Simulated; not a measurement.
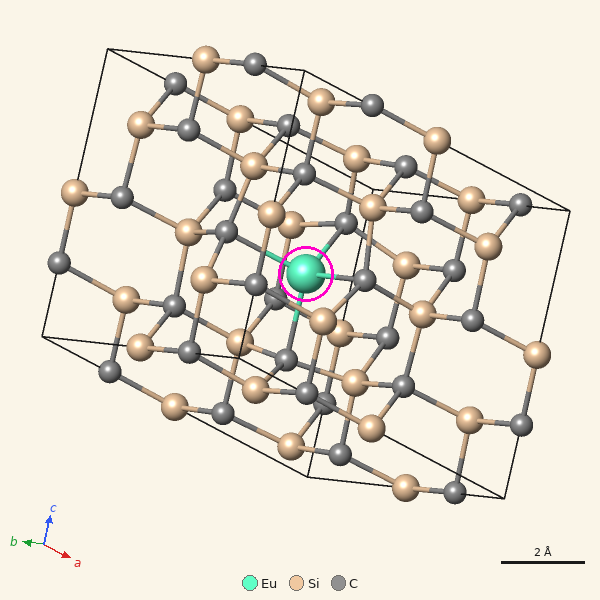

The figure gives a ball-and-stick picture of the atoms, viewed from a general direction. Lines trace the edges of the supercell. The host is SiC, in a cell of 32 sites, and the cell carries a charge of -2. A ring marks the defect's site.

Question: Which defect is modelled here, and what are its neighbours?

Answer: Europium on a silicon site (a substitutional impurity). It is bonded to four C in a tetrahedral arrangement at about 2.3 Å.

The atoms were relaxed in the host's cell with the program, DFT PBE+U, scalar-relativistic, plane waves, PAW.

Run time: the PBE+U relaxation behind this (32 atoms in its input) took 28 s of wall time on 8 threads of Arm Neoverse V1, with a peak memory of 1.1 GiB. The machine was shared, and the program was a development build.
